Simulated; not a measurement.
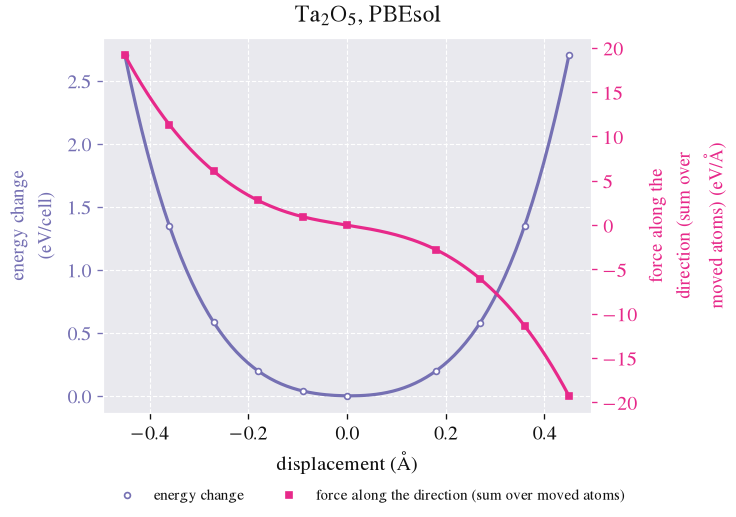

Plotted: energy change and force along the direction (sum over moved atoms) against displacement for Ta₂O₅, space group P2/m (No. 10).

Starting cell:
```xyz
7
Lattice="3.8394 0.0000 -0.0274 0.0000 3.8598 0.0000 -1.8645 0.0000 6.5173" Properties=species:S:1:pos:R:3 pbc="T T T"
Ta    1.0046    0.0000    5.1450
Ta    0.9702    0.0000    1.3449
O     1.0078    1.9299    5.1900
O     0.9670    1.9299    1.3000
O    -0.9105    0.0000    5.6669
O     2.8853    0.0000    0.8230
O     0.9874    0.0000    3.2450
```

Computed with an electronic-structure code: one atom of a crystal moved along a line, all else fixed, by plane-wave density functional theory with PAW datasets, free energies less that of the undisturbed cell; scalar-relativistic. Level: PBEsol, no spin polarisation.

wave cutoff 420 eV; k mesh 8×8×4; occupations Gaussian; smearing width 0.05 eV; k shift (0, 0, 0) (mesh steps); start relaxed; moved atom 1; direction (1, 0, 0) (Cartesian unit vector).

> Does the undistorted structure sit at the bottom of the curve?

Yes: the energy rises on both sides of the starting structure, which is therefore a minimum along this path.

> How does the force along the direction (sum over moved atoms) vary with displacement?

It falls from 19.2 eV/Å at displacement −0.45 Å to −19.3 eV/Å at 0.45 Å, and changes sign near 0.00 Å.

Limits of the calculation: atoms far too close at some points of the scan.

Time and hardware: 10 of the runs behind this (PBEsol single point; inputs of 7 atoms) needed 3.7 to 20 s of wall time each (median 14 s), on 2 threads of AMD EPYC 9R45 (Zen 5) or Arm Neoverse V2. Launch command: `dft run input.yaml --threads 2 --pin off --max-ram 5120MiB --backend cpu --events-out ev --progress --plain --runs-dir out`. The hosts were shared with other jobs. The program was a development build.
